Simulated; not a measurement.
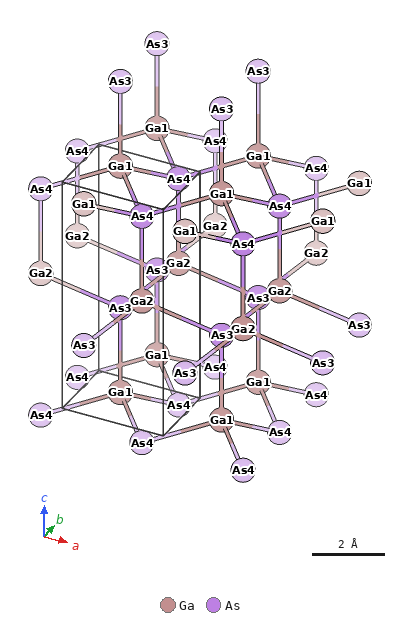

The input geometry of run A (ball-and-stick view of the cell of the calculation, repeated 2 × 2 × 1, seen slightly off an axis; neighbours outside the cell are drawn fainter; atoms are numbered from 1 in the order of the input). Near neighbours in the crystal (not all of them lie inside the picture): Ga has 4 As at 2.45 to 2.46 Å; As has 4 Ga at 2.45 to 2.46 Å.

**What a change does: single-point calculation on GaAs**

System: GaAs (P6₃mc, 4 atoms in the cell).
Method of run A: DFT PBEsol, scalar-relativistic, plane waves, PAW, no spin polarisation.

The structure derives from a Materials Project entry. Text and figures count atoms from 1; the logs count them from 0 in places.

**Input, run A**
```yaml
crystal:
  lattice:
    - [3.989078092, 0.0, 0.0]
    - [-1.994539046, 3.4546429653, 0.0]
    - [0.0, 0.0, 6.5763360088]
  atoms:
    - { symbol: Ga, position: [0.3333333333, 0.6666666667, 0.9999931741] }
    - { symbol: Ga, position: [0.6666666667, 0.3333333333, 0.4999931741] }
    - { symbol: As, position: [0.3333333333, 0.6666666667, 0.3740068259] }
    - { symbol: As, position: [0.6666666667, 0.3333333333, 0.8740068259] }
basis:
  ecutwfc: 420
kpoints:
  mp_grid: { grid: [12, 12, 6] }
  band_path:
    path:
      - [0.0, 0.0, 0.0]
      - [0.5, 0.0, 0.0]
      - [0.3333333333, 0.3333333333, 0.0]
      - [0.0, 0.0, 0.5]
      - [0.5, 0.0, 0.5]
      - [0.3333333333, 0.3333333333, 0.5]
    npoints: 1
hamiltonian:
  xc: pbesol
scf:
  occupations: { method: gaussian, width: 0.02 }
  n_extra_bands: 5
output:
  forces: true
  stress: true
  eigenvalues: true
  write_density: true
  write_potential: true
  elf: true
  volumetric_format: npy
```

Command:
```bash
dft run input.yaml --threads 2 --pin off --max-ram 5120MiB --backend cpu --events-out ev --progress --plain --runs-dir out
```

Hardware: 2 threads of Arm Neoverse V2, 24 GiB of memory available, shared host.

**Output, shortened to warnings, some set-up lines, iterations and results (run A)**
```
Basis set: ecut = 420 eV, 1761 PW (Γ), exchange–correlation on 54×54×90 points (8 copies of the dense FFT grid, shifted against one another)
Symmetry: 12 space group operations
k-points: 76 of 864 (time reversal used)
Initial density: superposition of atomic densities (neutral atoms: chi_scale 0, normalization atom), corrected by the library's trained network
[...]
SCF iter   1: F=—  HF=-17113.682640 eV  |F-HF|=—  |Δ(HF+E_count)|=         —  Δρ=3.07e-3  dr2=1.35e-2  ethr=1.77e-3  ⟨swp⟩=6.2  Hψ=9243  notcnv=0
SCF iter   2: F=—  HF=-17113.676807 eV  |F-HF|=—  |Δ(HF+E_count)|=   5.83e-3  Δρ=1.56e-3  dr2=3.25e-3  ethr=2.42e-5  ⟨swp⟩=2.7  Hψ=5069  notcnv=0  defer=76
SCF iter   3: F=—  HF=-17113.676359 eV  |F-HF|=—  |Δ(HF+E_count)|=   4.48e-4  Δρ=5.18e-4  dr2=3.62e-4  ethr=5.81e-6  ⟨swp⟩=2.1  Hψ=3934  notcnv=0  defer=76
SCF iter   4: F=—  HF=-17113.676372 eV  |F-HF|=—  |Δ(HF+E_count)|=   1.31e-5  Δρ=2.35e-4  dr2=7.96e-5  ethr=6.46e-7  ⟨swp⟩=2.0  Hψ=3800  notcnv=0  defer=76
SCF iter   5: F=—  HF=-17113.676357 eV  |F-HF|=—  |Δ(HF+E_count)|=   1.53e-5  Δρ=1.18e-4  dr2=1.33e-5  ethr=1.42e-7  ⟨swp⟩=2.0  Hψ=3800  notcnv=0  defer=76
SCF iter   6: F=—  HF=-17113.676368 eV  |F-HF|=—  |Δ(HF+E_count)|=   1.11e-5  Δρ=2.04e-5  dr2=4.12e-7  ethr=2.38e-8  ⟨swp⟩=2.0  Hψ=3800  notcnv=0  defer=76
SCF iter   7: F=-17113.676369 eV  HF=-17113.676369 eV  |F-HF|=2.14e-8  |Δ(HF+E_count)|=   8.84e-7  Δρ=5.78e-6  dr2=3.40e-8  ethr=1.79e-10  ⟨swp⟩=12.0  Hψ=19258  notcnv=0
SCF 1 converged in 7 iterations: F = -17113.676369 eV  dr2 = 3.40e-8
NSCF: frozen V_eff on 6 k-points
SCF converged after 7 iterations
Free energy (F): -17113.676369 eV
Harris-Foulkes:  -17113.676369 eV  (|F-HF|=2.14e-8)
Internal energy: -17113.676369 eV  (E = F + TS)
E sigma→0 (E₀):  -17113.676369 eV
Fermi energy:    8.320279 eV
--- Per-component energies (eV) ---
  E_band       = -634.453558
  E_kinetic    = 438.718265
  E_local      = -7860.873834  (includes V_loc(G=0)·N_el)
  E_nonlocal   = -484.472599
  E_hartree    = 3954.201346
  E_xc         = -294.398915
  E_vxc        = -274.759360  (∫ρ·V_xc dr)
  E_paw        = -7485.653165  (= ΣΔE_a)
  E_vpaw       = -361.460890  (= ΣTr[D̂ρ^β])
  E_aug_tail   = -0.000240  (compensation charges beyond the density's cutoff)
  E_ewald      = -5384.856041
  E_core_change = 3.658813  (= ΣΔE_core)
  E_smearing   = -0.000000  (= −TS)
  E_closure    = -0.000000  (closes the sum)
  Σ components = -17113.676369   (vs F -17113.676369, Δ=0.00e0)
--- Forces (eV/Å), atoms counted from 1 ---
  atom   1  Ga    -0.00000000     0.00000000     0.00218622
  atom   2  Ga     0.00000000    -0.00000000     0.00218622
  atom   3  As     0.00000000     0.00000000    -0.00218337
  atom   4  As     0.00000000     0.00000000    -0.00218337
  max |Σ_I F_I| component: 5.70e-6 eV/Å
--- Stress (GPa, compression-positive) ---
       -0.043439       0.000000       0.000000
        0.000000      -0.043439      -0.000000
       -0.000000      -0.000000      -0.046151
  P = ⅓ Tr σ = -0.0443 GPa (-0.443 kbar)
```

For run B the input was changed thus:
```diff
-  n_extra_bands: 5
+  n_extra_bands: 10
-  forces: true
-  stress: true
-  write_density: true
-  write_potential: true
-  elf: true
-  volumetric_format: npy
+magnetization:
+  noncollinear: true
+  spin_orbit: true
```

Predict how the results change.

Spin–orbit coupling is switched on. The total energies belong to different models, so their difference says nothing on which is more stable or more accurate. The gap on the mesh goes from 0.43 to 0.32 eV. The SCF takes 9 iterations against 7. On the same kind of shared host run B took about 5.4 times as long. The two runs start from different initial densities, which also moves the count.

**Output, shortened to warnings, some set-up lines, iterations and results (run B)**
```
Basis set: ecut = 420 eV, 1761 PW (Γ)
Symmetry: 12 space group operations + 12 with time reversal
k-points: 76 of 864 (time reversal used)
Initial density: superposition of atomic densities (chi_scale 0.1, normalization cell, long waves kept (reshape's long-wave potential 0.00 eV rms))
[...]
SCF iter   1: F=—  HF=-17114.270931 eV  |F-HF|=—  |Δ(HF+E_count)|=         —  Δρ=3.77e-2  dr2=8.10e-1  dr2_m=0.00e0 (ungated)  ethr=3.10e-3  |M|=0.00e0 ∫|m|=0.00e0 μB  …
SCF iter   2: F=—  HF=-17114.185611 eV  |F-HF|=—  |Δ(HF+E_count)|=   8.53e-2  Δρ=2.75e-2  dr2=4.68e-1  dr2_m=0.00e0 (ungated)  ethr=1.45e-3  |M|=0.00e0 ∫|m|=0.00e0 μB  …
SCF iter   3: F=—  HF=-17114.076761 eV  |F-HF|=—  |Δ(HF+E_count)|=   1.09e-1  Δρ=3.27e-3  dr2=1.18e-2  dr2_m=0.00e0 (ungated)  ethr=8.36e-4  |M|=0.00e0 ∫|m|=0.00e0 μB  …
SCF iter   4: F=—  HF=-17114.068739 eV  |F-HF|=—  |Δ(HF+E_count)|=   8.02e-3  Δρ=1.87e-3  dr2=3.10e-3  dr2_m=0.00e0 (ungated)  ethr=2.11e-5  |M|=0.00e0 ∫|m|=0.00e0 μB  …
SCF iter   5: F=—  HF=-17114.070810 eV  |F-HF|=—  |Δ(HF+E_count)|=   2.07e-3  Δρ=5.59e-4  dr2=3.57e-4  dr2_m=0.00e0 (ungated)  ethr=5.53e-6  |M|=0.00e0 ∫|m|=0.00e0 μB  …
SCF iter   6: F=—  HF=-17114.071108 eV  |F-HF|=—  |Δ(HF+E_count)|=   2.98e-4  Δρ=1.23e-4  dr2=1.28e-5  dr2_m=0.00e0 (ungated)  ethr=6.38e-7  |M|=0.00e0 ∫|m|=0.00e0 μB  …
SCF iter   7: F=—  HF=-17114.071113 eV  |F-HF|=—  |Δ(HF+E_count)|=   4.90e-6  Δρ=5.47e-5  dr2=2.31e-6  dr2_m=0.00e0 (ungated)  ethr=2.28e-8  |M|=0.00e0 ∫|m|=0.00e0 μB  …
SCF iter   8: F=—  HF=-17114.071119 eV  |F-HF|=—  |Δ(HF+E_count)|=   5.74e-6  Δρ=1.20e-5  dr2=1.47e-7  dr2_m=0.00e0 (ungated)  ethr=4.12e-9  |M|=0.00e0 ∫|m|=0.00e0 μB  …
SCF iter   9: F=-17114.071119 eV  HF=-17114.071119 eV  |F-HF|=2.98e-9  |Δ(HF+E_count)|=   3.21e-7  Δρ=1.91e-6  dr2=4.35e-9  dr2_m=0.00e0 (ungated)  ethr=1.79e-10  |M|=0.00e0 …
SCF 1 converged in 9 iterations: F = -17114.071119 eV  dr2 = 4.35e-9
NSCF: frozen V_eff on 6 k-points
SCF converged after 9 iterations
Magnetization: |M| = 0.0000 μB,  M = (+0.0000, +0.0000, +0.0000) μB
Absolute magnetization: 0.0000 μB (∫|m|)
  site 0: m = (+0.0000, +0.0000, +0.0000) μB, |m| = 0.0000 μB  (R = 1.01 Å)
  site 1: m = (+0.0000, +0.0000, +0.0000) μB, |m| = 0.0000 μB  (R = 1.01 Å)
  site 2: m = (+0.0000, +0.0000, +0.0000) μB, |m| = 0.0000 μB  (R = 1.01 Å)
  site 3: m = (+0.0000, +0.0000, +0.0000) μB, |m| = 0.0000 μB  (R = 1.01 Å)
Free energy (F): -17114.071119 eV
Harris-Foulkes:  -17114.071119 eV  (|F-HF|=2.98e-9)
Internal energy: -17114.071119 eV  (E = F + TS)
E sigma→0 (E₀):  -17114.071119 eV
Fermi energy:    8.377743 eV
--- Per-component energies (eV) ---
  E_band       = -634.301413
  E_kinetic    = 438.820908
  E_local      = -7861.008789  (includes V_loc(G=0)·N_el)
  E_nonlocal   = -483.606355
  E_hartree    = 3954.292828
  E_xc         = -294.431787
  E_vxc        = -274.782039  (∫ρ·V_xc dr)
  E_paw        = -7486.953243  (= ΣΔE_a)
  E_vpaw       = -362.312515  (= ΣTr[D̂ρ^β])
  E_aug_tail   = -0.000241  (compensation charges beyond the density's cutoff)
  E_ewald      = -5384.856041
  E_core_change = 3.671601  (= ΣΔE_core)
  E_smearing   = -0.000000  (= −TS)
  E_closure    = -0.000000  (closes the sum)
  Σ components = -17114.071119   (vs F -17114.071119, Δ=0.00e0)
```

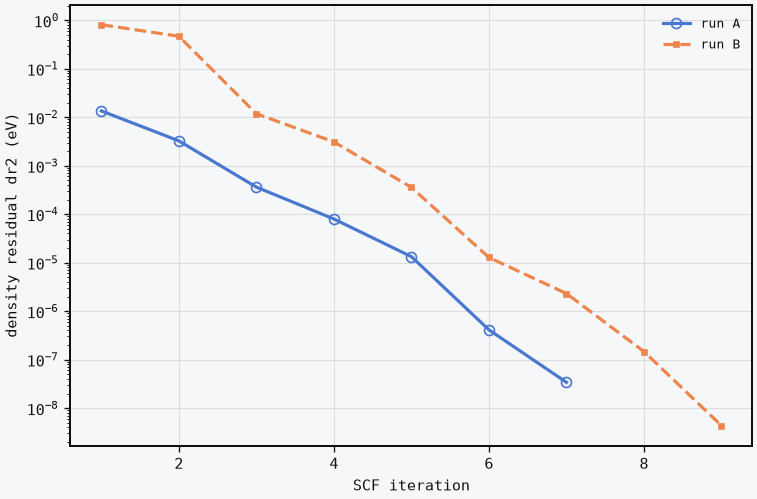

Convergence of the two runs: density residual dr2 against the SCF iteration. Run A takes 7 iterations in all, and run B takes 9.

**The two runs side by side**

```csv
quantity,run A,run B
outcome,converged,converged
free energy per atom (eV),−4278.4191,−4278.5178
gap on the mesh (eV),0.43,0.32
pressure (GPa),−0.04,–
largest force (eV/Å),0.002,–
SCF iterations,7,9
irreducible k-points,76,76
plane waves at Γ,1761,1761
net moment of the cell (μB),–,0.00
absolute moment of the cell (μB),–,0.00
wall time (shared host),11 s,58 s
```
